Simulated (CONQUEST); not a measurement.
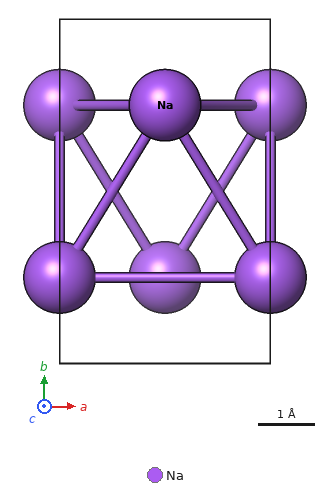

Figure 1. The structure (ball-and-stick view of the cell of the calculation, along the c axis). Near neighbours in the crystal (not all of them lie inside the picture): Na has 12 Na at 3.77 Å.

# Electronic-structure run of Na

- system: Na (P6₃/mmc, 4 atoms in the cell)
- method: Kohn-Sham DFT of a periodic cell, RPBE, PseudoDojo NC PBE, spin-polarised (CONQUEST 1.3)

The structure derives from an entry of the Crystallography Open Database.

## The input
```
IO.Title Na
IO.Coordinates coords.dat
IO.FractionalAtomicCoords T
IO.Iprint 2
IO.Iprint_init 1
General.NumberOfSpecies 2
General.PseudopotentialType hamann
General.FunctionalType 103
General.DifferentFunctional T
AtomMove.TypeOfRun static
AtomMove.FullStress T
Grid.GridCutoff 80
DM.SolutionMethod diagon
Diag.MPMesh F
Diag.kT 0.00183747
minE.SCTolerance 1e-6
SC.MaxIters 100
Spin.SpinPolarised T
Spin.FixSpin F
SC.LinearMixingFactor 0.3
SC.MaxPulay 8
minE.SelfConsistent F
General.LoadRho T
Diag.KspaceLines T
Diag.NumKptLines 12
Diag.NumKpts 10
IO.writeDOS T
%block ChemicalSpeciesLabel
1 22.990 Na_1
2 22.990 Na_2
%endblock
%block Na_1
Atom.SpinNeUp 4.7500
Atom.SpinNeDn 4.2500
%endblock
%block Na_2
Atom.SpinNeUp 4.3750
Atom.SpinNeDn 4.6250
%endblock
%block Diag.KpointLines
0.000000 0.000000 0.000000
0.500000 0.000000 0.000000
0.500000 0.000000 0.000000
0.500000 0.500000 0.000000
0.500000 0.500000 0.000000
0.000000 0.500000 0.000000
0.000000 0.500000 0.000000
0.000000 0.000000 0.000000
0.000000 0.000000 0.000000
0.000000 0.000000 0.500000
0.000000 0.000000 0.500000
0.500000 0.000000 0.500000
0.500000 0.000000 0.500000
0.500000 0.500000 0.500000
0.500000 0.500000 0.500000
0.000000 0.500000 0.500000
0.000000 0.500000 0.500000
0.000000 0.000000 0.500000
0.000000 0.500000 0.000000
0.000000 0.500000 0.500000
0.500000 0.000000 0.500000
0.500000 0.000000 0.000000
0.500000 0.500000 0.000000
0.500000 0.500000 0.500000
%endblock
```

Hardware: 1 thread of AMD EPYC (Zen 5), 16 GiB of memory available, shared host.

Command:
```bash
Conquest (self-consistent run, then this one in the same folder)
```

## What the program printed
```
Simulation cell dimensions:     7.1186 a0 x    11.6294 a0 x    12.3298 a0

      Atomic coordinates (a0)
         Atom         X         Y         Z  Species
            1    0.0000    8.7220    4.1099        1
            2    3.5593    8.7220   10.2748        2
            3    0.0000    2.9073    8.2198        1
            4    3.5593    2.9073    2.0550        2
    Using
        This calculation includes non-local pseudopotentials,
         with a maximum core radius of     10.45701571

    Job title: Na
    Job to be run: static calculation

    Ground state search:
      Support functions represented with PAO basis
      1:1 PAO to SF mapping
      Spin-polarised electrons; population difference free
      Solving for the K matrix using diagonalisation
      Using Fermi-Dirac smearing

    Integration grid size:     32 x   48 x   60

    Integration grid spacing:  0.222 a0 x 0.242 a0 x 0.205 a0

    Number of species:  2
    --------------------------------------------------------
    |   #  mass (au)  Charge (e)  SF Rad (a0)  NSF  Label  |
    --------------------------------------------------------
    |   1     22.990       9.000       10.903    9  Na_1   |
    |   2     22.990       9.000       10.903    9  Na_2   |
    --------------------------------------------------------

    The functional used will be GGA RPBE99

           radial cut-off to be used is taken to be max PAO cut-off radius for this species:   10.457016

           greatest ang. mom. for making density from PAOs:  1

           radial cut-off to be used is taken to be max PAO cut-off radius for this species:   10.457016

           greatest ang. mom. for making density from PAOs:  1
    Minimum blocs/proc is     1440. Maximum blocs/proc is     1440
    set_atom_dens: In set_atomic_density, electrons (spin=1):      18.250000000000
    set_atom_dens: In set_atomic_density, electrons (spin=2):      17.750000000000
 matrix_size & matrix_size_padH =           36          36

    Screened ion int: energy:    -148.921117681826 Ha

          Harris-Foulkes Energy            :      -182.983673037353952 Ha
          GroundState Energy (E-(1/2)TS)   :      -182.984112650193225 Ha
          Free Energy (E-TS)               :      -182.984552263032526 Ha
          DFT Total Energy                 :      -182.988446186404531 Ha
          Total number of electrons        :        36.000136906684034
          Number of electrons spin up      :        18.000019784254857
          Number of electrons spin down    :        18.000117122429181
          Spin polarisation (NeUP - NeDN)  :        -0.000097338174324
      | Number of electrons (u/d)=        18.000020       18.000117
      |* band energy as 2Tr[K.H] =       -43.355456165877122 Ha
      |  screened ion-ion energy =      -148.921117681825621 Ha
      |  Ha correction           =         1.268504431031092 Ha
      |  XC correction           =         8.024396379317695 Ha
      | GS Energy as E-(1/2)TS   =      -182.984112650193225 Ha
      | Free Energy as E-TS      =      -182.984552263032526 Ha
      |* Harris-Foulkes energy   =      -182.983673037353952 Ha
      |* DFT total energy        =      -182.988446186404531 Ha
      |  estimated accuracy      =         0.004773149050578 Ha
    get_E_and_F: Change in energy during last step of electronic optimisation:  0.00000E+00

    BIBLIOGRAPHY: Please consider citing the following references in the conquest.bib file

    CONQUEST:         Bowler2002pt, Miyazaki2004, Nakata2020
    Basis:            Bowler2019
    DM:               Bowler:2006xr
    Pseudopotentials: Hamann2013, Bowler2019
    XC functional:    Hammer1999

    Warnings written to file Conquest_warnings; please check
```

## File coords.dat
```
    7.1185983115     0.0000000000     0.0000000000
    0.0000000000    11.6293745709     0.0000000000
    0.0000000000     0.0000000000    12.3297739539
4
  0.0000000000   0.7500000000   0.3333333330 1 T T T
  0.5000000000   0.7500000000   0.8333333330 2 T T T
  0.0000000000   0.2500000000   0.6666666670 1 T T T
  0.5000000000   0.2500000000   0.1666666670 2 T T T
```

## Summary

```tsv
quantity	value
outcome	converged
space group (tolerance 0.01 Å)	P6₃/mmc (194)
electrons treated	36
Fermi energy of the self-consistent step	−3.737 eV
gap on the band path	0.00 eV
net moment of the cell	0.00 μB
wall time	5.1 s
peak memory	0.54 GiB
```

Further notes kept with the run: read_and_write: Functional in input file differs to pseudopotential but proceeding: 103 101. Points of doubt noted for this run: potential of other functional.
